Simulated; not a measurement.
# Single-point calculation, with input and output: C

System: C (slab, 32 atoms in the cell).
Method: DFT PBE+D3(BJ), scalar-relativistic, plane waves, PAW, no spin polarisation.

The structure derives from an entry of the Crystallography Open Database. It belongs to a series of runs on one base structure; here: the slab at its places in the relaxed adsorbed structure. Figures and captions count atoms from 1; the log counts them from 0 in places.

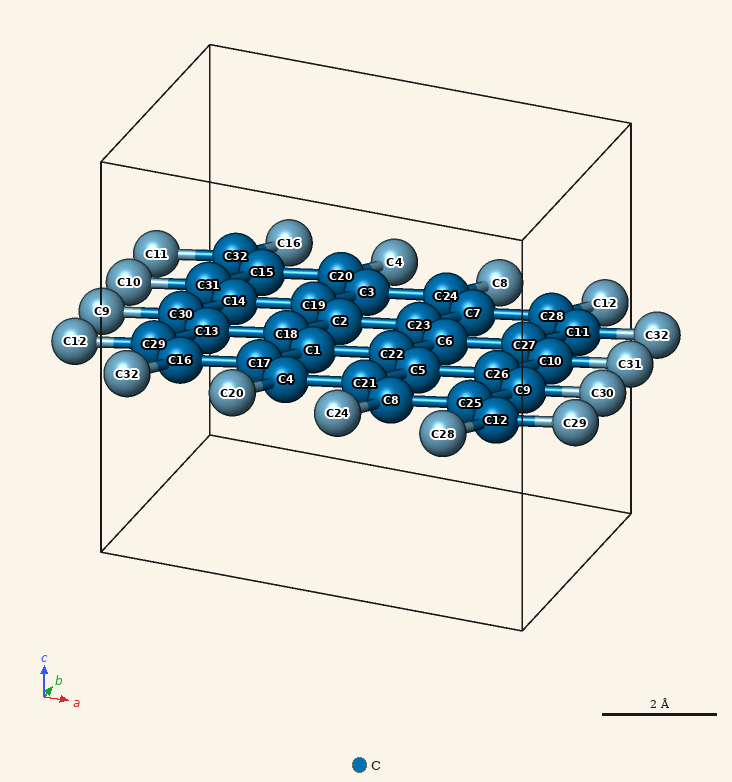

Figure 1. The structure (ball-and-stick view of the cell of the calculation, with the vacuum cut short, seen slightly off an axis; neighbours outside the cell are drawn fainter; atoms are numbered from 1 in the order of the input). An atom can appear more than once, as a periodic image. Near neighbours in the periodic cell (some may lie outside the picture): C has 3 C at 1.42 Å.

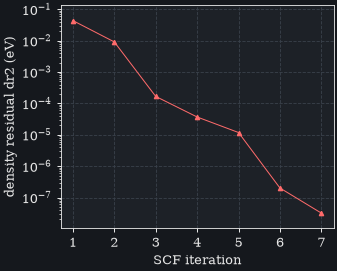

Figure 2. Convergence of the self-consistent field: density residual dr2 against the SCF iteration. The residual falls at every step.

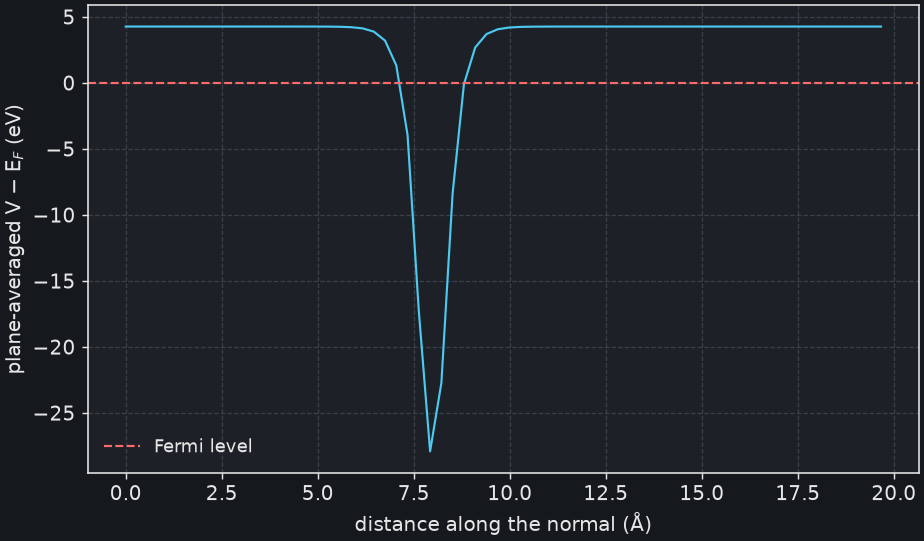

Figure 3. Plane average of the electrostatic potential energy of an electron across the cell, from the Fermi level. The vacuum level lies 4.28 eV above the Fermi level.

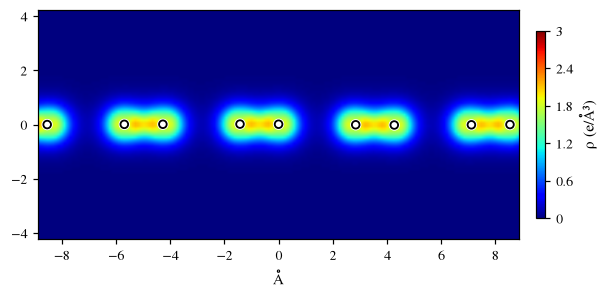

Figure 4. Valence electron density on the (110) plane of the calculation cell, a cut from vacuum to vacuum. Circles mark the nuclei in the plane (C). Atoms in the plane: C. C–C (1.42 Å): ρ is about 2 e/Å³ halfway. The density dies away to nearly zero in the vacuum. The plotted fields are those of the smooth pseudo-waves, so they aren't physical inside the PAW spheres.

These pictures come from the run below.

Input:
```yaml
crystal:
  lattice:
    - [9.8601980332, 0.0, 0.0]
    - [-4.9300990166, 8.5391819831, 0.0]
    - [0.0, 0.0, 19.8138100064]
  atoms:
    - { symbol: C, position: [0.4166666667, 0.3333333333, 0.4037587924] }
    - { symbol: C, position: [0.4166614616, 0.5833096357, 0.4029490234] }
    - { symbol: C, position: [0.416645299, 0.8333025623, 0.4028130018] }
    - { symbol: C, position: [0.4166471197, 0.0833080296, 0.4034347274] }
    - { symbol: C, position: [0.6666460155, 0.3333100889, 0.4033138919] }
    - { symbol: C, position: [0.6666442492, 0.5833054034, 0.4025720499] }
    - { symbol: C, position: [0.6666625052, 0.8333011778, 0.40195717] }
    - { symbol: C, position: [0.6666640381, 0.0833121929, 0.4026818615] }
    - { symbol: C, position: [0.9166388034, 0.3332830686, 0.4030023971] }
    - { symbol: C, position: [0.9166309175, 0.5833030486, 0.402820328] }
    - { symbol: C, position: [0.9166221847, 0.8332858657, 0.4020294065] }
    - { symbol: C, position: [0.916629021, 0.0832781739, 0.4023413812] }
    - { symbol: C, position: [0.1666318569, 0.333285184, 0.4033831595] }
    - { symbol: C, position: [0.1666401733, 0.5832967155, 0.4031426177] }
    - { symbol: C, position: [0.1666356724, 0.8332960622, 0.4029263957] }
    - { symbol: C, position: [0.1666267184, 0.0832912076, 0.4031673121] }
    - { symbol: C, position: [0.3333113203, 0.1666451525, 0.4036800547] }
    - { symbol: C, position: [0.3333113273, 0.4166365273, 0.4035335467] }
    - { symbol: C, position: [0.3333152799, 0.6666390042, 0.4029726458] }
    - { symbol: C, position: [0.333310732, 0.9166363937, 0.4031203455] }
    - { symbol: C, position: [0.5833162902, 0.1666413993, 0.4032558723] }
    - { symbol: C, position: [0.5833309068, 0.4166690093, 0.4033546526] }
    - { symbol: C, position: [0.5833167215, 0.6666234429, 0.4023286723] }
    - { symbol: C, position: [0.5833243049, 0.9166352084, 0.4024070828] }
    - { symbol: C, position: [0.8333225266, 0.1666248129, 0.4026094211] }
    - { symbol: C, position: [0.833309959, 0.4166305251, 0.4030880538] }
    - { symbol: C, position: [0.8332895817, 0.6666307063, 0.4023395105] }
    - { symbol: C, position: [0.8333055673, 0.9166380221, 0.401866664] }
    - { symbol: C, position: [0.0832765019, 0.1666060232, 0.4030167062] }
    - { symbol: C, position: [0.0833038417, 0.4166227959, 0.4032194146] }
    - { symbol: C, position: [0.0833027873, 0.6666307984, 0.4029693676] }
    - { symbol: C, position: [0.0832915315, 0.9166209251, 0.4026409192] }
basis:
  ecutwfc: 420
kpoints:
  mp_grid: { grid: [2, 2, 1] }
hamiltonian:
  xc: pbe
  dispersion: d3bj
scf:
  occupations: { method: gaussian, width: 0.05 }
output:
  forces: true
  eigenvalues: true
  write_density: true
  volumetric_format: npy
efield:
  axis: 3
  dipole_correction: true
  ramp_width: 0.04
```

Command:
```bash
dft run input.yaml --threads 4 --pin off --max-ram 10240MiB --backend cpu --events-out ev --progress --plain --runs-dir out
```

What the program printed:
```
Engine: dft, x86_64-unknown-linux-gnu
Pseudopotentials: kind: paw
Pseudopotential: C, paw, valence charge 4, recommended cutoff 420 eV (normal), C.paw
Functional definition: PBE
  parameter kappa = 0.804
  parameter beta = 0.06672455060314922
  exchange = pbe_x(kappa = kappa, mu = beta*pi^2/3)
  correlation = pbe_c(beta = beta)
Crystal: 32 atoms, lattice volume = 1668.284 Å³
Basis set: ecut = 420 eV, 32671 PW (Γ), exchange–correlation on 144×144×270 points (8 copies of the dense FFT grid, shifted against one another)
Bands: 96, of which v1, the nominal top of the filled ones, is band 64 counted from 1 (63 counted from 0)
Symmetry: 1 space group operations
Space group: P1 (ITA 1), of the structure as read, at distance tolerance 1.2e-4 Å
k-points: 4
Non-local potential: C, projectors of the file, l = 0: 2, l = 1: 2, l = 2: 1
PAW form: soft (Blöchl's): semilocal exchange-correlation on the pseudo side does not see the compensation charge
PAW one-centre angular grid: C, 110 points (default); XC on 64 Gauss nodes
Initial density: superposition of atomic densities (neutral atoms: chi_scale 0, normalization atom), corrected by the library's trained network
Initial wavefunctions: pseudopotential atomic-orbital guess
Functional: x = pbe(κ = 0.804, μ = 0.2195149727645171), c = pbe(β = 0.06672455060314922)
SCF iter   1: F=—  HF=-8032.991171 eV  |F-HF|=—  |Δ(HF+E_count)|=         —  Δρ=1.72e-3  dr2=4.36e-2  ethr=1.77e-3  p=-0.000 e·Å  D=-2.62e-6 V/Å  ΔV_dip=0.00 eV  dr2_dipole=8.44e-9  V_vac-E_F(+/−)=4.38/4.38 eV  ⟨swp⟩=17.2  Hψ=3037  notcnv=0  defer=56
efield: sawtooth ramp at fractional position 0.8828 (placed from the atoms, in the widest stretch of the axis that holds none; the zero of the levels goes with the place), width 0.0400; the density the first Hamiltonian is built on has a dipole p = -0.000 e·Å; the dipole correction subtracts the counter field D = -2.62e-6 V/Å, which shifts the + side's vacuum level by +0.00 eV against the − side's; the planar-averaged density in the ramp window peaks in size at 4.8e-6 e/Å³
preconditioner: auto → Resta (q_TF=auto, 1.778 Å⁻¹)  ε∞=1.5  [insulator: Δε(μ)=1.972 eV  Ē_g=13.872 eV  σ=0.050 eV  W_gap=1.00  n_scr=160 (ndim 8)  ℏωp=10.3 eV  f_vac=0.783  D(μ)=0.00/eV (n_scr^D=0)  ε∞_Penn≈1.5  vacuum switching on, ρ_ref=1.4e-2 e/Å³]
SCF iter   2: F=—  HF=-8032.987986 eV  |F-HF|=—  |Δ(HF+E_count)|=   3.19e-3  Δρ=8.82e-4  dr2=9.11e-3  ethr=3.41e-5  p=0.000 e·Å  D=1.15e-5 V/Å  ΔV_dip=-0.00 eV  dr2_dipole=4.01e-9  V_vac-E_F(+/−)=4.32/4.32 eV  ⟨swp⟩=3.0  Hψ=786  notcnv=0  defer=89
SCF iter   3: F=—  HF=-8032.990019 eV  |F-HF|=—  |Δ(HF+E_count)|=   2.03e-3  Δρ=1.19e-4  dr2=1.67e-4  ethr=7.12e-6  p=-0.000 e·Å  D=-2.37e-5 V/Å  ΔV_dip=0.00 eV  dr2_dipole=1.76e-8  V_vac-E_F(+/−)=4.27/4.27 eV  ⟨swp⟩=2.0  Hψ=539  notcnv=0  defer=89
SCF iter   4: F=—  HF=-8032.990362 eV  |F-HF|=—  |Δ(HF+E_count)|=   3.43e-4  Δρ=4.43e-5  dr2=3.69e-5  ethr=1.30e-7  p=0.000 e·Å  D=3.02e-5 V/Å  ΔV_dip=-0.00 eV  dr2_dipole=4.40e-8  V_vac-E_F(+/−)=4.28/4.28 eV  ⟨swp⟩=2.0  Hψ=539  notcnv=0  defer=89
SCF iter   5: F=—  HF=-8032.989995 eV  |F-HF|=—  |Δ(HF+E_count)|=   3.67e-4  Δρ=1.92e-5  dr2=1.18e-5  ethr=2.89e-8  p=-0.000 e·Å  D=-7.85e-6 V/Å  ΔV_dip=0.00 eV  dr2_dipole=4.64e-9  V_vac-E_F(+/−)=4.28/4.28 eV  ⟨swp⟩=2.2  Hψ=497  notcnv=0  defer=89
SCF iter   6: F=—  HF=-8032.989994 eV  |F-HF|=—  |Δ(HF+E_count)|=   1.01e-6  Δρ=3.90e-6  dr2=2.01e-7  ethr=9.25e-9  p=-0.000 e·Å  D=-3.01e-6 V/Å  ΔV_dip=0.00 eV  dr2_dipole=6.52e-10  V_vac-E_F(+/−)=4.28/4.28 eV  ⟨swp⟩=2.5  Hψ=488  notcnv=0  defer=89
SCF iter   7: F=-8032.989995 eV  HF=-8032.989995 eV  |F-HF|=2.22e-8  |Δ(HF+E_count)|=   4.52e-7  Δρ=1.16e-6  dr2=3.19e-8  ethr=7.81e-11  p=0.000 e·Å  D=3.00e-6 V/Å  ΔV_dip=-0.00 eV  dr2_dipole=4.95e-10  V_vac-E_F(+/−)=4.28/4.28 eV  ⟨swp⟩=24.8  Hψ=2996  notcnv=0
SCF 1 converged in 7 iterations: F = -8032.989995 eV  dr2 = 3.19e-8
  greatest PAW one-centre occupation: 0.672 electrons in one spin orbital (limit 2), on the C atom at site 5 (counted from 0), in its partial waves of l = 0
SCF converged after 7 iterations
Free energy (F): -8032.989995 eV
Harris-Foulkes:  -8032.989995 eV  (|F-HF|=2.22e-8)
Internal energy: -8032.989995 eV  (E = F + TS)
E sigma→0 (E₀):  -8032.989995 eV
Fermi energy:    -2.370631 eV
Dipole field:    D = -0.000007 V/Å  (p = -0.000068 e·Å, saw-weighted, corrected)
Work function:   Φ+ = 4.2772 eV   Φ− = 4.2772 eV
Levels:          The Fermi level and band energies are counted from a zero that moves with the ramp; work functions are not
--- Per-component energies (eV) ---
  E_band       = -1470.436992
  E_kinetic    = 2907.367853
  E_local      = -51984.308346  (includes V_loc(G=0)·N_el)
  E_nonlocal   = 873.485611
  E_hartree    = 24425.519320
  E_xc         = -1535.075258
  E_vxc        = -1900.304635  (∫ρ·V_xc dr)
  E_paw        = -3179.007236  (= ΣΔE_a)
  E_vpaw       = -217.715022  (= ΣTr[D̂ρ^β])
  E_aug_tail   = 0.000234  (compensation charges beyond the density's cutoff)
  E_efield     = 0.000000  (sawtooth field / dipole correction)
  E_vefield    = 0.000002  (∫n·V_field dr)
  E_ewald      = 20461.864060
  E_disp       = -2.836233  (pairwise vdW)
  E_smearing   = -0.000000  (= −TS)
  E_closure    = 0.000000  (closes the sum)
  Σ components = -8032.989995   (vs F -8032.989995, Δ=0.00e0)
--- Forces (eV/Å), atoms counted from 1 ---
  atom   1  C     -0.00231062    -0.00953970    -0.03066229
  atom   2  C     -0.00613217    -0.00349841     0.00496761
  atom   3  C      0.00280589     0.00241247     0.00136432
  atom   4  C     -0.00122667    -0.00077614    -0.00743187
  atom   5  C      0.00059220    -0.00002219    -0.00650296
  atom   6  C     -0.00011193    -0.00091103     0.01072806
  atom   7  C     -0.01121538    -0.00340924     0.01568954
  atom   8  C     -0.00597021    -0.00499798     0.00239940
  atom   9  C     -0.00035347     0.00536595     0.00457710
  atom  10  C      0.00342551    -0.00194098     0.00314868
  atom  11  C      0.00434253     0.00553135     0.02813080
  atom  12  C      0.00121715     0.00632164     0.01438121
  atom  13  C      0.00091090     0.00011683    -0.00410113
  atom  14  C      0.00067180    -0.00008258     0.00473158
  atom  15  C      0.00083135     0.00134817     0.00209972
  atom  16  C      0.00396106     0.00114713    -0.00670399
  atom  17  C     -0.00091375    -0.00023827    -0.01283797
  atom  18  C     -0.00142355     0.00201781    -0.01668936
  atom  19  C      0.00014911    -0.00221723    -0.00695676
  atom  20  C     -0.00114634     0.00036195    -0.00398674
  atom  21  C      0.00181736    -0.00074812    -0.00286316
  atom  22  C      0.00023036    -0.01049994    -0.00984922
  atom  23  C     -0.00491917     0.00710185     0.01966371
  atom  24  C     -0.00306587     0.00074811     0.00414306
  atom  25  C     -0.00636050     0.00187924     0.00553241
  atom  26  C     -0.00010217     0.00054759    -0.00915685
  atom  27  C      0.00854684     0.00028972     0.00437919
  atom  28  C      0.00551894    -0.00644630     0.01931702
  atom  29  C      0.00769458     0.00736519    -0.00793543
  atom  30  C      0.00087225     0.00193472    -0.01148166
  atom  31  C     -0.00008759    -0.00071559    -0.01216339
  atom  32  C      0.00175258     0.00155420     0.00467909
  max |Σ_I F_I| component: 6.10e-4 eV/Å
--- Band table (eV) ---
  k-point 0: bands = ["-21.8653", "-20.4019", "-20.4014", "-20.4005", "-20.4003", "-20.4000", "-20.3998", "-17.5834", "-17.5833", "-17.5831", "-17.5827", "-17.5822", "-17.5819", "-16.6210", "-16.6208", "-16.6208", "-15.5880", "-15.5879", "-15.5878", "-12.8783", "-12.8780", "-12.8778", "-12.8771", "-12.8767", "-12.8763", "-11.3070", "-11.3068", "-11.3062", "-11.3059", "-11.3054", "-11.3052", "-9.9627", "-9.7738", "-9.7736", "-9.7734", "-9.7733", "-9.7731", "-9.7728", "-8.7712", "-8.7711", "-8.7709", "-8.2323", "-8.2319", "-8.2312", "-8.2310", "-8.2307", "-8.2305", "-7.3981", "-7.3978", "-7.3976", "-7.3973", "-7.3971", "-7.3968", "-5.3814", "-5.3811", "-5.0746", "-5.0745", "-5.0743", "-5.0742", "-5.0738", "-5.0736", "-4.6969", "-4.6968", "-4.6967", "-0.6519", "-0.6518", "-0.6516", "0.4830", "0.4833", "0.4837", "0.4839", "0.4841", "0.4843", "0.9216", "1.7160", "2.0660", "2.9248", "2.9248", "2.9249", "2.9250", "2.9250", "2.9251", "3.0042", "3.4777", "3.7280", "3.7281", "3.7281", "3.7281", "3.7282", "3.7282", "4.1218", "4.1219", "4.1219", "4.1219", "4.1219", "4.1219"]
  k-point 1: bands = ["-21.4969", "-21.4966", "-20.7649", "-20.7641", "-19.3230", "-19.3225", "-19.3219", "-19.3217", "-18.6144", "-18.6142", "-17.2554", "-17.2554", "-17.2552", "-17.2550", "-15.6754", "-15.6744", "-14.8005", "-14.7994", "-14.3605", "-14.3604", "-14.3603", "-14.3602", "-13.0531", "-13.0529", "-12.0901", "-12.0901", "-11.3606", "-11.3603", "-11.3601", "-11.3596", "-9.7815", "-9.7815", "-9.7813", "-9.7811", "-9.5219", "-9.5216", "-9.0131", "-9.0121", "-9.0121", "-9.0112", "-8.6550", "-8.6543", "-8.5701", "-8.5697", "-8.4078", "-8.4074", "-7.4919", "-7.4913", "-6.9935", "-6.9930", "-6.9926", "-6.9923", "-6.7651", "-6.7651", "-6.2494", "-6.2493", "-6.0857", "-6.0856", "-4.9006", "-4.9005", "-4.9004", "-4.9002", "-3.3576", "-3.3570", "-1.3842", "-1.3837", "-0.0984", "-0.0983", "-0.0981", "-0.0980", "1.4229", "1.4230", "1.4581", "1.4584", "2.2236", "2.2237", "2.4260", "2.4261", "2.5801", "2.5801", "2.8649", "2.8651", "2.8652", "2.8658", "3.2357", "3.2358", "3.5132", "3.5132", "3.6083", "3.6083", "3.9855", "3.9855", "4.4234", "4.4234", "4.4235", "4.4235"]
  k-point 2: bands = ["-21.4974", "-21.4962", "-20.7647", "-20.7643", "-19.3226", "-19.3224", "-19.3221", "-19.3219", "-18.6145", "-18.6140", "-17.2562", "-17.2556", "-17.2548", "-17.2544", "-15.6751", "-15.6745", "-14.8002", "-14.7999", "-14.3607", "-14.3603", "-14.3602", "-14.3599", "-13.0536", "-13.0525", "-12.0901", "-12.0900", "-11.3604", "-11.3603", "-11.3600", "-11.3599", "-9.7818", "-9.7817", "-9.7811", "-9.7809", "-9.5222", "-9.5213", "-9.0125", "-9.0122", "-9.0121", "-9.0118", "-8.6549", "-8.6545", "-8.5698", "-8.5697", "-8.4084", "-8.4066", "-7.4918", "-7.4917", "-6.9931", "-6.9930", "-6.9927", "-6.9926", "-6.7653", "-6.7651", "-6.2495", "-6.2492", "-6.0858", "-6.0852", "-4.9013", "-4.9006", "-4.9003", "-4.8998", "-3.3574", "-3.3570", "-1.3842", "-1.3840", "-0.0985", "-0.0984", "-0.0980", "-0.0976", "1.4229", "1.4231", "1.4580", "1.4583", "2.2236", "2.2237", "2.4260", "2.4261", "2.5801", "2.5801", "2.8649", "2.8650", "2.8655", "2.8655", "3.2357", "3.2358", "3.5132", "3.5133", "3.6083", "3.6083", "3.9855", "3.9856", "4.4234", "4.4234", "4.4235", "4.4235"]
  k-point 3: bands = ["-21.4972", "-21.4964", "-20.7648", "-20.7642", "-19.3227", "-19.3225", "-19.3220", "-19.3219", "-18.6144", "-18.6141", "-17.2560", "-17.2555", "-17.2549", "-17.2547", "-15.6751", "-15.6745", "-14.8002", "-14.7997", "-14.3606", "-14.3604", "-14.3603", "-14.3601", "-13.0533", "-13.0526", "-12.0902", "-12.0902", "-11.3605", "-11.3604", "-11.3602", "-11.3599", "-9.7816", "-9.7815", "-9.7812", "-9.7809", "-9.5221", "-9.5215", "-9.0123", "-9.0122", "-9.0119", "-9.0116", "-8.6550", "-8.6545", "-8.5701", "-8.5698", "-8.4085", "-8.4070", "-7.4916", "-7.4914", "-6.9932", "-6.9931", "-6.9927", "-6.9926", "-6.7650", "-6.7647", "-6.2495", "-6.2494", "-6.0861", "-6.0854", "-4.9011", "-4.9005", "-4.9002", "-4.9000", "-3.3575", "-3.3571", "-1.3841", "-1.3838", "-0.0984", "-0.0983", "-0.0983", "-0.0978", "1.4230", "1.4231", "1.4582", "1.4583", "2.2236", "2.2237", "2.4261", "2.4261", "2.5801", "2.5801", "2.8646", "2.8648", "2.8654", "2.8658", "3.2357", "3.2358", "3.5132", "3.5132", "3.6083", "3.6084", "3.9855", "3.9856", "4.4234", "4.4234", "4.4235", "4.4235"]
```

Key numbers:

```tsv
quantity	value
outcome	converged
electrons treated	128
free energy	−8032.9900 eV
vacuum level above the Fermi level, top face	4.28 eV
vacuum level above the Fermi level, bottom face	4.28 eV
Fermi energy	−2.371 eV
gap on the k-point mesh	1.97 eV
vacuum level above the Fermi level (upper face)	4.28 eV
largest force (length of the vector)	0.032 eV/Å
hardware	4 threads of Intel Xeon (Granite Rapids), 32 GiB of memory available, shared host
wall time	8.8 s (CPU time 33 s)
peak memory	3.4 GiB
```
